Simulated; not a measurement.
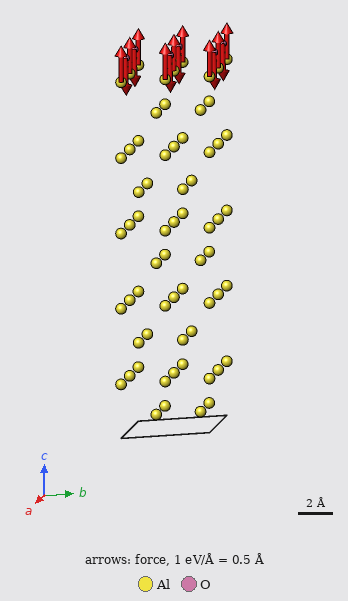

Starting geometry of a slab of composition Al₁₀O (cut from the P6_3/mmc phase) with the computed forces as red arrows. Style: ball-and-stick. Shown: the 2 × 2 repeat of the cell, outlined in the plane, without the vacuum, slightly off an axis.

Case: O put at a bridge Al-Al site. The slab is the (0 0 1) face of Al with O on it. 5 atoms are held fixed.

All numbers below come from an electronic-structure code, DFT PBEsol, scalar-relativistic, plane waves, PAW.

Input file:
```yaml
crystal:
  lattice:
    - [2.8362844919, 0.0, 0.0]
    - [-1.4181422459, 2.4562944223, 0.0]
    - [0.0, 0.0, 39.9748362738]
  atoms:
    - { symbol: Al, position: [0.3333333333, 0.6666666667, 0.2126337664] }
    - { symbol: Al, position: [0.0, 0.0, 0.2709338767] }
    - { symbol: Al, position: [0.6666666667, 0.3333333333, 0.329233987] }
    - { symbol: Al, position: [0.0, 0.0, 0.3875340974] }
    - { symbol: Al, position: [0.3333333333, 0.6666666667, 0.4458342076] }
    - { symbol: Al, position: [0.0, 0.0, 0.5035201778] }
    - { symbol: Al, position: [0.6666666667, 0.3333333333, 0.5614996803] }
    - { symbol: Al, position: [0.0, 0.0, 0.6197912003] }
    - { symbol: Al, position: [0.3333333333, 0.6666666667, 0.6776229419] }
    - { symbol: Al, position: [0.0, 0.0, 0.7366719068] }
    - { symbol: O, position: [0.5, 1.0, 0.7671911062] }
basis:
  ecutwfc: 420
kpoints:
  mp_grid: { grid: [12, 12, 1] }
hamiltonian:
  xc: pbesol
scf:
  occupations: { method: gaussian, width: 0.1 }
output:
  forces: true
  eigenvalues: true
  write_density: true
  write_potential: true
  elf: true
  volumetric_format: npy
relax:
  adjacent_minimum: "off"
  f_tol: 0.03
  max_steps: 70
  constraints: [{ sites: [0, 1, 2, 3, 4] }]
efield:
  axis: 3
  dipole_correction: true
  ramp_width: 0.04
```

Launched with:
```bash
dft run input.yaml --threads 1 --pin off --max-ram 2560MiB --backend cpu --events-out ev --progress --plain --runs-dir out
```

Q: What follows when this structure is relaxed?

A: It isn't relaxed: the largest force vector, on O11, is 4.67 eV/Å. The final displacements follow the starting forces only in part (cosine between the two patterns 0.40). The energy falls by 1.960 eV per cell of the calculation in 6 geometry steps. Largest force component left free by the constraints: 4.7 eV/Å at the start, 0.027 eV/Å at the end. The largest move is that of O11, 0.89 Å at 53° to the normal (−c side). By element the largest moves are O 0.89 Å, Al 0.12 Å. The lattice vectors keep their values. Near-neighbour distances that change, for instance: Al10–O11 2.743 → 1.791 Å, Al10–O11 (another image) 1.871 → 1.793 Å. New near contacts form: Al10–O11 (2.74 → 1.79 Å). Bond angles that change, for instance: Al10–O11–Al10 98.6° → 104.6°, O11–Al10–O11 98.6° → 104.6°. The run took 10 min on 1 thread of Arm Neoverse N1 (shared host), peak memory 0.6 GiB.

Limits of the set-up: the periodic images lie only 2.8 Å apart, so the values are limited by the cell's size.
